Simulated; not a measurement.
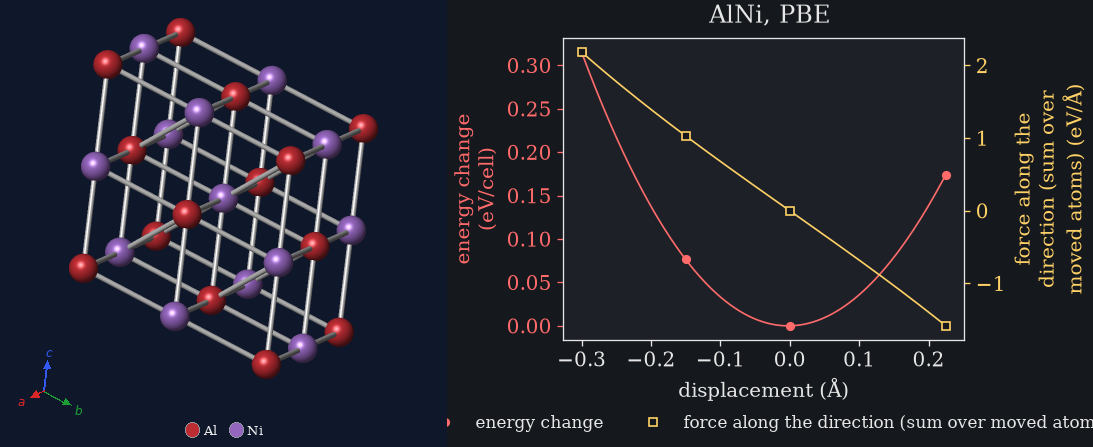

Calculation: one atom of a crystal moved along a line, all else fixed, by plane-wave density functional theory with PAW datasets, free energies less that of the undisturbed cell; scalar-relativistic. Level: PBE, no spin polarisation.

```json
{"setting": "wave cutoff", "value": "420 eV"}
{"setting": "k mesh", "value": "14×14×14"}
{"setting": "occupations", "value": "Gaussian"}
{"setting": "smearing width", "value": "0.15 eV"}
{"setting": "k shift", "value": "(0, 0, 0) (mesh steps)"}
{"setting": "start", "value": "relaxed"}
{"setting": "moved atom", "value": "5"}
{"setting": "direction", "value": "(0, 0, 1) (Cartesian unit vector)"}
```

Structure:
```yaml
crystal:
  lattice:
    - [4.08562, 0.00000, -2.90114]
    - [-4.08562, 0.00000, -2.90114]
    - [0.00000, 4.08562, 2.90114]
  atoms:
    - { symbol: Al, position: [0.00000, 0.00000, 0.00000] }
    - { symbol: Al, position: [0.50000, 0.00000, 0.50000] }
    - { symbol: Al, position: [0.00000, 0.50000, 0.50000] }
    - { symbol: Al, position: [0.50000, 0.50000, 0.00000] }
    - { symbol: Ni, position: [0.00000, 0.00000, 0.50000] }
    - { symbol: Ni, position: [0.50000, 0.00000, 0.00000] }
    - { symbol: Ni, position: [0.00000, 0.50000, 0.00000] }
    - { symbol: Ni, position: [0.50000, 0.50000, 0.50000] }
```

Energy change and force along the direction (sum over moved atoms) against displacement for AlNi, space group P4/mmm (No. 123). The cell is drawn beside the plot.

The energy rises on both sides of the starting structure, which is therefore the lowest of these points. The energy change is 0.3154 eV/cell at displacement −0.300 Å and 0.1743 eV/cell at 0.225 Å; the lowest computed point is at displacement 0.000 Å (0.0000 eV/cell). The force along the direction (sum over moved atoms) falls from 2.18 eV/Å at displacement −0.300 Å to −1.59 eV/Å at 0.225 Å, and changes sign near 0.00 Å.

Caveats: no spin polarisation, a magnetic state may lie lower.

Timing: 4 of the runs behind this (PBE single point; inputs of 8 atoms) needed 69 s to 2.4 min of wall time each, on one thread of AMD EPYC 7R43 (Zen 3). Launch command: `dft run input.yaml --threads 1 --pin off --max-ram 2560MiB --backend cpu --events-out ev --progress --plain --runs-dir out`. The hosts were shared with other jobs. The program was a development build.
